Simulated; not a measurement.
# ZrSiO4: single-point calculation

- system: ZrSiO4 (I4₁/amd, 36 atoms in the cell)
- method: DFT PBE, scalar-relativistic, plane waves, PAW, no spin polarisation

The structure derives from a Materials Project entry. It belongs to a series of runs on one base structure; here: the perfect crystal in a cell of 36 atoms. Figures and captions count atoms from 1; the log counts them from 0 in places.

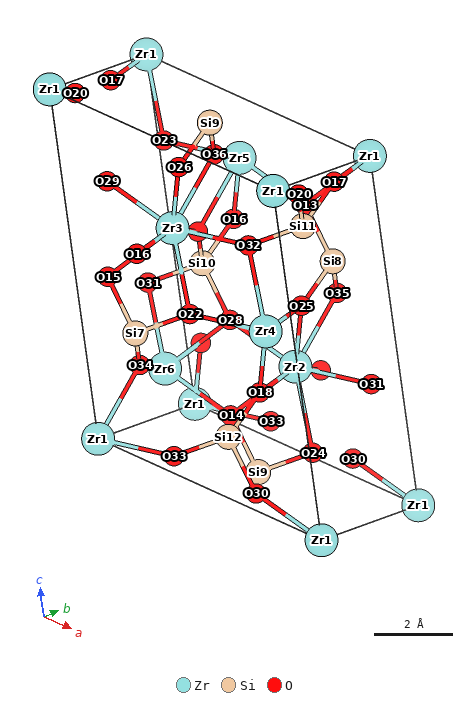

**Figure 1.** The structure as given in the input (ball-and-stick view of the cell of the calculation, seen slightly off an axis; atoms are numbered from 1 in the order of the input).

Key numbers:

| quantity | value |
| --- | --- |
| outcome | converged |
| space group (tolerance 0.01 Å) | I4₁/amd (141) |
| electrons treated | 240 |
| free energy | −42589.2741 eV |
| Fermi energy | 10.045 eV |
| gap on the k-point mesh | 4.62 eV |
| pressure | −0.01 GPa |
| largest force (length of the vector) | 0.018 eV/Å |
| hardware | 8 threads of Arm Neoverse V1, 24 GiB of memory available, shared host |
| wall time | 3.2 s (CPU time 20 s) |
| peak memory | 1.4 GiB |

The input:
```yaml
crystal:
  lattice:
    - [0.0, 6.6775195634, 0.0]
    - [6.6775195634, 0.0, 0.0]
    - [-3.3387597817, -3.3387597817, -9.0352120658]
  atoms:
    - { symbol: Zr, position: [0.0, 0.0, 0.0] }
    - { symbol: Zr, position: [0.6666666667, 0.6666666667, 0.3333333333] }
    - { symbol: Zr, position: [0.3333333333, 0.3333333333, 0.6666666667] }
    - { symbol: Zr, position: [0.75, 0.25, 0.5] }
    - { symbol: Zr, position: [0.4166666667, 0.9166666667, 0.8333333333] }
    - { symbol: Zr, position: [0.0833333333, 0.5833333333, 0.1666666667] }
    - { symbol: Si, position: [0.1666666667, 0.1666666667, 0.3333333333] }
    - { symbol: Si, position: [0.8333333333, 0.8333333333, 0.6666666667] }
    - { symbol: Si, position: [0.5, 0.5, 1.0] }
    - { symbol: Si, position: [0.25, 0.75, 0.5] }
    - { symbol: Si, position: [0.9166666667, 0.4166666667, 0.8333333333] }
    - { symbol: Si, position: [0.5833333333, 0.0833333333, 0.1666666667] }
    - { symbol: O, position: [0.7096850859, 0.8934449824, 0.7868899647] }
    - { symbol: O, position: [0.3763517526, 0.560111649, 0.120223298] }
    - { symbol: O, position: [0.0430184192, 0.2267783157, 0.4535566314] }
    - { symbol: O, position: [0.310111649, 0.9938715455, 0.620223298] }
    - { symbol: O, position: [0.9767783157, 0.6605382121, 0.9535566314] }
    - { symbol: O, position: [0.6434449824, 0.3272048788, 0.2868899647] }
    - { symbol: O, position: [0.310111649, 0.6263517526, 0.620223298] }
    - { symbol: O, position: [0.9767783157, 0.2930184192, 0.9535566314] }
    - { symbol: O, position: [0.6434449824, 0.9596850859, 0.2868899647] }
    - { symbol: O, position: [0.4105382121, 0.2267783157, 0.4535566314] }
    - { symbol: O, position: [0.0772048788, 0.8934449824, 0.7868899647] }
    - { symbol: O, position: [0.7438715455, 0.560111649, 0.120223298] }
    - { symbol: O, position: [0.7732216843, 0.5894617879, 0.5464433686] }
    - { symbol: O, position: [0.439888351, 0.2561284545, 0.879776702] }
    - { symbol: O, position: [0.1065550176, 0.9227951212, 0.2131100353] }
    - { symbol: O, position: [0.3736482474, 0.689888351, 0.379776702] }
    - { symbol: O, position: [0.0403149141, 0.3565550176, 0.7131100353] }
    - { symbol: O, position: [0.7069815808, 0.0232216843, 0.0464433686] }
    - { symbol: O, position: [0.0061284545, 0.689888351, 0.379776702] }
    - { symbol: O, position: [0.6727951212, 0.3565550176, 0.7131100353] }
    - { symbol: O, position: [0.3394617879, 0.0232216843, 0.0464433686] }
    - { symbol: O, position: [0.1065550176, 0.2903149141, 0.2131100353] }
    - { symbol: O, position: [0.7732216843, 0.9569815808, 0.5464433686] }
    - { symbol: O, position: [0.439888351, 0.6236482474, 0.879776702] }
basis:
  ecutwfc: 420
  xc_grid: 2
kpoints:
  mp_grid: { grid: [2, 2, 2], shift: [0.0, 0.0, 0.0] }
hamiltonian:
  xc: pbe
scf:
  occupations: { method: gaussian, width: 0.02 }
output:
  forces: true
  stress: true
  eigenvalues: true
```

Run as:
```bash
dft run input.yaml --threads 8 --pin off --max-ram 16384MiB --backend cpu --events-out ev --progress --plain --runs-dir out
```

Log:
```
Engine: dft, aarch64-unknown-linux-gnu
Pseudopotentials: kind: paw
Pseudopotential: Zr, paw, valence charge 12, recommended cutoff 420 eV (normal), Zr.paw
Pseudopotential: Si, paw, valence charge 4, recommended cutoff 420 eV (normal), Si.paw
Pseudopotential: O, paw, valence charge 6, recommended cutoff 420 eV (normal), O.paw
Functional definition: PBE
  parameter kappa = 0.804
  parameter beta = 0.06672455060314922
  exchange = pbe_x(kappa = kappa, mu = beta*pi^2/3)
  correlation = pbe_c(beta = beta)
Crystal: 36 atoms, lattice volume = 402.873 Å³
Basis set: ecut = 420 eV, 7831 PW (Γ), exchange–correlation on 90×90×144 points (8 copies of the dense FFT grid, shifted against one another)
Bands: 156, of which v1, the nominal top of the filled ones, is band 120 counted from 1 (119 counted from 0)
Symmetry: 48 space group operations
Space group: I41/amd (ITA 141), of the structure as read, at distance tolerance 7.4e-5 Å
k-points: 4 of 8
Non-local potential: Zr, projectors of the file, l = 0: 3, l = 1: 2, l = 2: 2, l = 3: 2
Non-local potential: Si, projectors of the file, l = 0: 2, l = 1: 2, l = 2: 2
Non-local potential: O, projectors of the file, l = 0: 2, l = 1: 2, l = 2: 1
PAW form: soft (Blöchl's): semilocal exchange-correlation on the pseudo side does not see the compensation charge
PAW one-centre angular grid: Zr, 590 points (default); XC on 64 Gauss nodes
PAW one-centre angular grid: Si, 110 points (default); XC on 64 Gauss nodes
PAW one-centre angular grid: O, 110 points (default); XC on 64 Gauss nodes
Initial density: superposition of atomic densities (neutral atoms: chi_scale 0, normalization atom), corrected by the library's trained network
Initial wavefunctions: pseudopotential atomic-orbital guess
Functional: x = pbe(κ = 0.804, μ = 0.2195149727645171), c = pbe(β = 0.06672455060314922)
SCF iter   1: F=—  HF=-42589.268501 eV  |F-HF|=—  |Δ(HF+E_count)|=         —  Δρ=2.46e-3  dr2=7.45e-3  ethr=1.77e-3  ⟨swp⟩=6.5  Hψ=2428  notcnv=0  defer=44
preconditioner: auto → Resta (q_TF=auto, 2.503 Å⁻¹)  ε∞=4.0  [insulator: Δε(μ)=4.606 eV  Ē_g=16.079 eV  σ=0.020 eV  W_gap=1.00  n_scr=110 (ndim 8)  ℏωp=27.9 eV  f_vac=0.010  D(μ)=0.00/eV (n_scr^D=0)  ε∞_Penn≈4.0]
SCF iter   2: F=—  HF=-42589.271649 eV  |F-HF|=—  |Δ(HF+E_count)|=   3.15e-3  Δρ=1.35e-3  dr2=1.68e-3  ethr=3.10e-6  ⟨swp⟩=2.0  Hψ=1218  notcnv=0  defer=119
SCF iter   3: F=—  HF=-42589.274593 eV  |F-HF|=—  |Δ(HF+E_count)|=   2.94e-3  Δρ=3.71e-4  dr2=1.87e-4  ethr=7.01e-7  ⟨swp⟩=2.0  Hψ=943  notcnv=0  defer=51
automatic band count: iteration 3 solves 139 bands in place of 156: the levels show a gap, and the empty bands left out lie too high to hold charge; the band table lists the bands solved (type scf.n_extra_bands for more)
SCF iter   4: F=—  HF=-42589.274898 eV  |F-HF|=—  |Δ(HF+E_count)|=   3.05e-4  Δρ=9.65e-5  dr2=4.43e-5  ethr=7.81e-8  ⟨swp⟩=2.0  Hψ=958  notcnv=0  defer=51
SCF iter   5: F=—  HF=-42589.274118 eV  |F-HF|=—  |Δ(HF+E_count)|=   7.80e-4  Δρ=4.64e-5  dr2=1.05e-5  ethr=1.84e-8  ⟨swp⟩=2.0  Hψ=835  notcnv=0  defer=51
SCF iter   6: F=—  HF=-42589.274117 eV  |F-HF|=—  |Δ(HF+E_count)|=   7.49e-7  Δρ=7.85e-6  dr2=1.81e-7  ethr=4.38e-9  ⟨swp⟩=2.0  Hψ=814  notcnv=0  defer=51
SCF iter   7: F=-42589.274118 eV  HF=-42589.274118 eV  |F-HF|=2.30e-9  |Δ(HF+E_count)|=   1.59e-7  Δρ=1.60e-6  dr2=9.43e-9  ethr=4.17e-11  ⟨swp⟩=9.2  Hψ=2205  notcnv=0
SCF 1 converged in 7 iterations: F = -42589.274118 eV  dr2 = 9.43e-9
  greatest PAW one-centre occupation: 0.995 electrons in one spin orbital (limit 2), on the Zr atom at site 2 (counted from 0), in its partial waves of l = 0
SCF converged after 7 iterations
Free energy (F): -42589.274118 eV
Harris-Foulkes:  -42589.274118 eV  (|F-HF|=2.30e-9)
Internal energy: -42589.274118 eV  (E = F + TS)
E sigma→0 (E₀):  -42589.274118 eV
Fermi energy:    10.044863 eV
--- Per-component energies (eV) ---
  E_band       = -875.198065
  E_kinetic    = 6520.222307
  E_local      = -13081.444310  (includes V_loc(G=0)·N_el)
  E_nonlocal   = 1747.049467
  E_hartree    = 4504.766910
  E_xc         = -3094.922218
  E_vxc        = -3716.184698  (∫ρ·V_xc dr)
  E_paw        = -24596.334895  (= ΣΔE_a)
  E_vpaw       = -1354.435993  (= ΣTr[D̂ρ^β])
  E_aug_tail   = 0.060024  (compensation charges beyond the density's cutoff)
  E_ewald      = -14588.671403
  E_smearing   = -0.000000  (= −TS)
  E_closure    = -0.000000  (closes the sum)
  Σ components = -42589.274118   (vs F -42589.274118, Δ=0.00e0)
--- Forces (eV/Å), atoms counted from 1 ---
  atom   1  Zr     0.00000000     0.00000000     0.00000000
  atom   2  Zr     0.00000000     0.00000000     0.00000000
  atom   3  Zr     0.00000000     0.00000000     0.00000000
  atom   4  Zr    -0.00000000    -0.00000000     0.00000000
  atom   5  Zr    -0.00000000     0.00000000    -0.00000000
  atom   6  Zr    -0.00000000     0.00000000     0.00000000
  atom   7  Si    -0.00000000    -0.00000000     0.00000000
  atom   8  Si    -0.00000000     0.00000000     0.00000000
  atom   9  Si    -0.00000000     0.00000000     0.00000000
  atom  10  Si     0.00000000    -0.00000000    -0.00000000
  atom  11  Si     0.00000000     0.00000000    -0.00000000
  atom  12  Si     0.00000000     0.00000000    -0.00000000
  atom  13  O     -0.00000000    -0.00369528     0.01739908
  atom  14  O     -0.00000000    -0.00369528     0.01739908
  atom  15  O     -0.00000000    -0.00369528     0.01739908
  atom  16  O      0.00369528     0.00000000     0.01739908
  atom  17  O      0.00369528    -0.00000000     0.01739908
  atom  18  O      0.00369528     0.00000000     0.01739908
  atom  19  O     -0.00369528    -0.00000000     0.01739908
  atom  20  O     -0.00369528     0.00000000     0.01739908
  atom  21  O     -0.00369528     0.00000000     0.01739908
  atom  22  O     -0.00000000     0.00369528     0.01739908
  atom  23  O      0.00000000     0.00369528     0.01739908
  atom  24  O      0.00000000     0.00369528     0.01739908
  atom  25  O     -0.00369528    -0.00000000    -0.01739908
  atom  26  O     -0.00369528     0.00000000    -0.01739908
  atom  27  O     -0.00369528     0.00000000    -0.01739908
  atom  28  O      0.00000000     0.00369528    -0.01739908
  atom  29  O      0.00000000     0.00369528    -0.01739908
  atom  30  O      0.00000000     0.00369528    -0.01739908
  atom  31  O      0.00000000    -0.00369528    -0.01739908
  atom  32  O     -0.00000000    -0.00369528    -0.01739908
  atom  33  O      0.00000000    -0.00369528    -0.01739908
  atom  34  O      0.00369528     0.00000000    -0.01739908
  atom  35  O      0.00369528    -0.00000000    -0.01739908
  atom  36  O      0.00369528     0.00000000    -0.01739908
  max |Σ_I F_I| component: 1.86e-17 eV/Å
--- Stress (GPa, compression-positive) ---
       -0.019980      -0.000000      -0.000000
       -0.000000      -0.019980       0.000000
       -0.000000      -0.000000      -0.002082
  P = ⅓ Tr σ = -0.0140 GPa (-0.140 kbar)
--- Band table (eV) ---
  k-point 0: bands = ["-40.0128", "-40.0066", "-40.0066", "-39.9944", "-39.9944", "-39.9883", "-18.2464", "-18.2464", "-18.2464", "-18.2464", "-18.2331", "-18.2331", "-18.1292", "-18.1292", "-18.1257", "-18.0997", "-18.0997", "-18.0870", "-17.9792", "-17.9792", "-17.9682", "-17.9682", "-17.9682", "-17.9682", "-11.1226", "-10.5367", "-10.5367", "-10.4135", "-10.4135", "-10.2765", "-9.9026", "-9.9026", "-9.4308", "-9.2876", "-9.2876", "-9.2504", "-8.8881", "-8.8881", "-8.8881", "-8.8881", "-8.8875", "-8.8875", "-8.7584", "-8.7584", "-8.7584", "-8.7584", "-8.7458", "-8.7458", "0.4201", "0.5456", "0.5456", "1.8493", "1.8493", "1.9530", "2.1070", "2.1499", "2.1499", "2.6217", "2.6217", "2.6995", "2.6995", "3.2524", "3.5267", "3.5267", "3.5267", "3.5267", "3.7584", "3.8495", "4.1246", "4.1246", "4.1246", "4.1246", "4.5791", "4.5791", "4.7004", "4.7114", "4.7114", "4.7717", "4.7717", "4.8512", "4.9566", "4.9566", "5.3420", "5.3420", "5.3518", "5.3518", "5.3518", "5.3518", "5.4659", "5.4659", "5.4659", "5.4659", "5.7139", "5.7139", "5.7571", "5.7571", "6.2027", "6.2027", "6.4089", "6.4089", "6.5940", "6.5940", "6.7295", "6.7295", "6.7295", "6.7295", "6.9202", "6.9202", "6.9841", "7.0747", "7.1709", "7.1709", "7.2012", "7.2012", "7.2033", "7.3121", "7.3121", "7.3121", "7.3121", "7.7330", "12.5306", "12.7363", "12.7363", "12.9265", "12.9772", "12.9772", "13.2353", "13.2353", "13.2751", "13.2751", "13.2751", "13.2751", "13.3495", "13.3495", "13.7674", "13.9020", "13.9678", "13.9678", "14.1122"]
  k-point 1: bands = ["-40.0111", "-40.0111", "-40.0005", "-40.0005", "-39.9899", "-39.9899", "-18.2516", "-18.2516", "-18.2372", "-18.2372", "-18.2372", "-18.2372", "-18.1331", "-18.1331", "-18.1088", "-18.1088", "-18.0935", "-18.0935", "-17.9758", "-17.9758", "-17.9758", "-17.9758", "-17.9642", "-17.9642", "-10.8241", "-10.8241", "-10.6676", "-10.6676", "-10.2805", "-10.2805", "-9.5723", "-9.5723", "-9.4477", "-9.4477", "-9.3909", "-9.3909", "-8.9015", "-8.9015", "-8.9015", "-8.9015", "-8.8407", "-8.8407", "-8.8026", "-8.8026", "-8.7400", "-8.7400", "-8.7400", "-8.7400", "0.8926", "0.8926", "0.9951", "0.9951", "1.0137", "1.0137", "2.4538", "2.4538", "2.8582", "2.8582", "2.8767", "2.8767", "3.0750", "3.0750", "3.0750", "3.0750", "3.0750", "3.0750", "4.1415", "4.1415", "4.1928", "4.1928", "4.5181", "4.5181", "4.5394", "4.5394", "4.5394", "4.5394", "4.7175", "4.7175", "4.9196", "4.9196", "4.9644", "4.9644", "5.1963", "5.1963", "5.2950", "5.2950", "5.2950", "5.2950", "5.5581", "5.5581", "5.5581", "5.5581", "5.9042", "5.9042", "6.0299", "6.0299", "6.1885", "6.1885", "6.2455", "6.2455", "6.4412", "6.4412", "6.6648", "6.6648", "6.7505", "6.7505", "6.8083", "6.8083", "6.8083", "6.8083", "6.9461", "6.9461", "6.9860", "6.9860", "7.4306", "7.4306", "7.4306", "7.4306", "7.6901", "7.6901", "12.5761", "12.5761", "13.0400", "13.0400", "13.0916", "13.0916", "13.1204", "13.1204", "13.1204", "13.1204", "13.3818", "13.3818", "13.4110", "13.4110", "13.6793", "13.6793", "13.8816", "13.8816", "14.2443"]
  k-point 2: bands = ["-40.0067", "-40.0067", "-40.0066", "-39.9944", "-39.9944", "-39.9944", "-18.2421", "-18.2421", "-18.2414", "-18.2103", "-18.1983", "-18.1983", "-18.1855", "-18.1855", "-18.1851", "-18.0364", "-18.0324", "-18.0324", "-18.0231", "-18.0231", "-18.0191", "-17.9724", "-17.9719", "-17.9719", "-10.7553", "-10.7553", "-10.3725", "-10.3480", "-10.3372", "-10.3372", "-9.6688", "-9.3964", "-9.3964", "-9.3954", "-9.2271", "-9.2271", "-9.1126", "-9.1126", "-9.1079", "-9.0390", "-9.0390", "-9.0197", "-8.8882", "-8.8599", "-8.8599", "-8.7812", "-8.7812", "-8.7585", "0.9234", "0.9234", "0.9622", "1.8182", "1.8448", "1.8448", "2.6556", "2.7718", "2.7718", "2.8402", "2.8864", "2.8864", "3.0532", "3.0532", "3.2584", "3.2584", "3.4185", "3.4185", "3.5951", "3.6057", "3.7473", "3.7784", "4.3300", "4.3300", "4.3322", "4.3322", "4.4701", "4.5921", "4.5921", "4.6566", "4.8209", "4.8209", "5.0292", "5.0309", "5.1411", "5.1411", "5.2737", "5.3249", "5.3249", "5.4269", "5.5072", "5.5242", "5.5242", "5.6966", "5.7933", "5.7933", "5.7994", "5.7994", "5.9365", "6.2010", "6.2010", "6.2244", "6.4948", "6.4949", "6.4949", "6.6113", "6.7157", "6.7157", "6.7801", "6.7983", "6.7983", "6.9047", "6.9047", "6.9349", "6.9457", "6.9457", "7.1457", "7.1457", "7.3846", "7.3846", "7.4965", "7.5341", "12.4976", "12.5504", "12.5504", "12.6933", "12.6933", "12.7221", "13.1408", "13.1408", "13.2731", "13.2731", "13.3783", "13.4502", "13.5865", "13.5865", "13.6611", "13.8575", "13.8575", "14.1094", "14.4419"]
  k-point 3: bands = ["-40.0005", "-40.0005", "-40.0005", "-40.0005", "-40.0005", "-40.0005", "-18.2292", "-18.2292", "-18.2292", "-18.2292", "-18.2200", "-18.2200", "-18.1158", "-18.1158", "-18.1118", "-18.1118", "-18.1118", "-18.1118", "-17.9920", "-17.9920", "-17.9920", "-17.9920", "-17.9919", "-17.9919", "-10.5027", "-10.5027", "-10.3058", "-10.3058", "-10.3058", "-10.3058", "-9.4170", "-9.4170", "-9.4170", "-9.4170", "-9.1209", "-9.1209", "-9.1154", "-9.1154", "-9.0665", "-9.0665", "-9.0665", "-9.0665", "-9.0646", "-9.0646", "-9.0424", "-9.0424", "-9.0424", "-9.0424", "1.7630", "1.7630", "1.8064", "1.8064", "1.8064", "1.8064", "2.9777", "2.9777", "2.9777", "2.9777", "3.0124", "3.0124", "3.1549", "3.1549", "3.3390", "3.3390", "3.3390", "3.3390", "3.4312", "3.4312", "3.6178", "3.6178", "3.6178", "3.6178", "4.3256", "4.3256", "4.3256", "4.3256", "4.4099", "4.4099", "5.0225", "5.0225", "5.0360", "5.0360", "5.0360", "5.0360", "5.2540", "5.2540", "5.2540", "5.2540", "5.2764", "5.2764", "5.8151", "5.8151", "5.8533", "5.8533", "5.8533", "5.8533", "6.1583", "6.1583", "6.1583", "6.1583", "6.4577", "6.4577", "6.5400", "6.5400", "6.5400", "6.5400", "6.7285", "6.7285", "6.7285", "6.7285", "6.7663", "6.7663", "6.8363", "6.8363", "7.1494", "7.1494", "7.2493", "7.2493", "7.2493", "7.2493", "12.3569", "12.3569", "12.3569", "12.3569", "12.3843", "12.3843", "13.3220", "13.3220", "13.3610", "13.3610", "13.4854", "13.4854", "13.4854", "13.4854", "13.7873", "13.7873", "13.7873", "13.7873", "14.6573"]
```

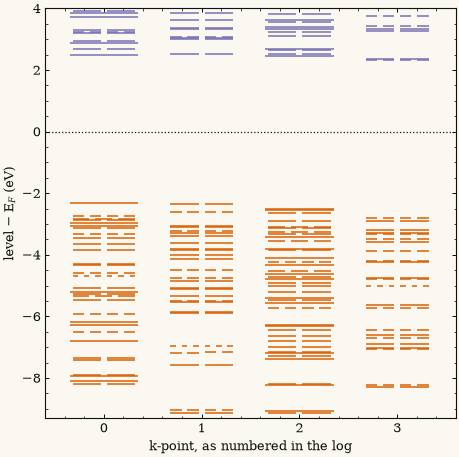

**Figure 2.** Kohn–Sham levels near the Fermi level (dotted) at the few k-points that the log prints; levels within 0.02 eV of each other stand side by side. Among these points the highest filled and lowest empty levels are 4.62 eV apart, which is the gap on the mesh.
